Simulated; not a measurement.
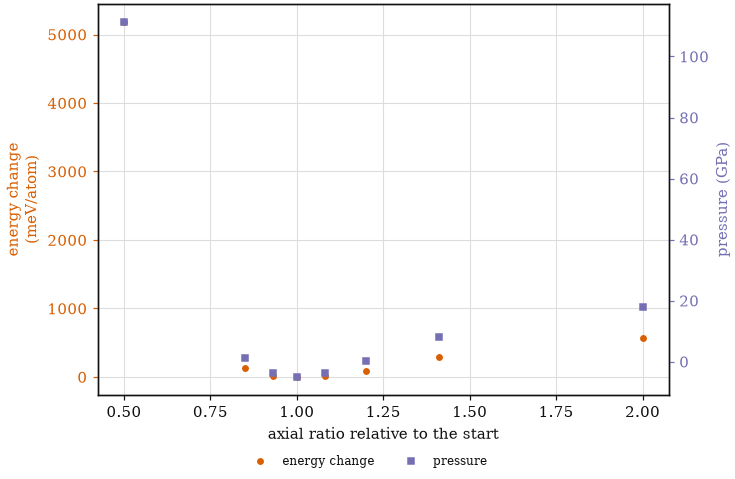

The picture above shows the energy change and pressure against relative axial ratio for AlCu, space group Pm-3m (No. 221).

Structure:
```
CELL_PARAMETERS angstrom
2.99751 0.00000 0.00000
0.00000 2.99751 0.00000
0.00000 0.00000 2.99751
ATOMIC_POSITIONS crystal
Al 0.00000 0.00000 0.00000
Cu 0.50000 0.50000 0.50000
```

Computed with an electronic-structure code: deformation of a crystal at fixed volume, lengths along the axis scaled against those across it, fractional coordinates fixed, by plane-wave density functional theory with PAW datasets, free energies less that of the undisturbed cell, pressure positive in compression; scalar-relativistic. Level: r2SCAN, no spin polarisation.

- wave cutoff: 500 eV
- k mesh: 18×18×18
- occupations: Gaussian
- smearing width: 0.15 eV
- k shift: (0, 0, 0) (mesh steps)
- start: as given
- path: trigonal
- axis direction: (0.5774, 0.5774, 0.5774) (Cartesian unit vector)

The points at relative axial ratio 0.60, 0.71 and 1.70 are left out of the plot. What values does the calculation give there?

| axial ratio relative to the start | energy change (meV/atom) | pressure (GPa) |
| --- | --- | --- |
| 0.60 | 2330 | 58 |
| 0.71 | 838 | 23 |
| 1.70 | 505 | 15 |

Caveats: atoms far too close at some points of the scan; reference crystal is not relaxed.

Time and hardware: 11 of the runs behind this (r2SCAN single point; inputs of 2 atoms) took 8.1 to 25 s of wall time each (median 20 s), on one thread of Intel Xeon at 2.7 GHz. Launch command: `dft run input.yaml --threads 1 --pin off --max-ram 2560MiB --backend cpu --events-out ev --progress --plain --runs-dir out`. The hosts were shared, so the times are rough. The program was a development build.
